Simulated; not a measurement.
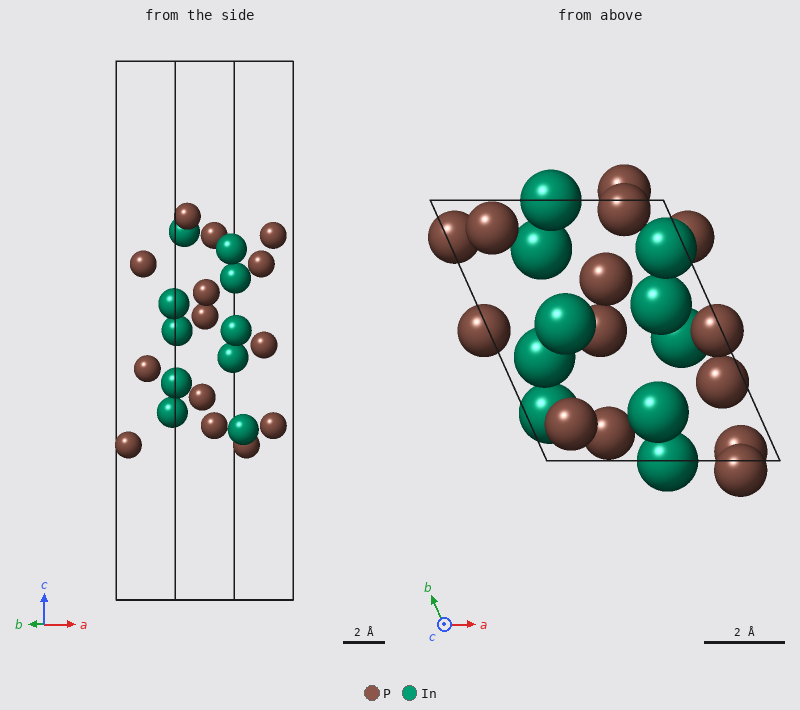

A spheres-only picture of a periodic slab, seen from the side and from above. The surface normal points up in side views; the box is the simulation cell.

The cell holds 9 In, 10 P. The slab was cut from bulk InP (F-43m).

Which elements lie outermost on each side?

The top face ends in P, the bottom face in P. The two faces are alike.

How thick is it?

About 11 Å from the lowest to the highest atom, with about 15 Å of vacuum to the next image.

Along which plane was the crystal cut?

(2 1 0).

Its origin is a structure based on an entry of the Crystallography Open Database, from which, or from its relaxed cell, a slab was cut. The atoms were relaxed in a fixed cell with DFT PBEsol, scalar-relativistic, plane waves, PAW.

Run time: the PBEsol relaxation behind this (19 atoms in its input) took 53 min (wall time) on 2 threads of Intel Xeon Platinum 8259CL (Skylake/Cascade Lake), with a peak memory of 2.7 GiB. The host was shared, so the time is rough. The program was a development build.
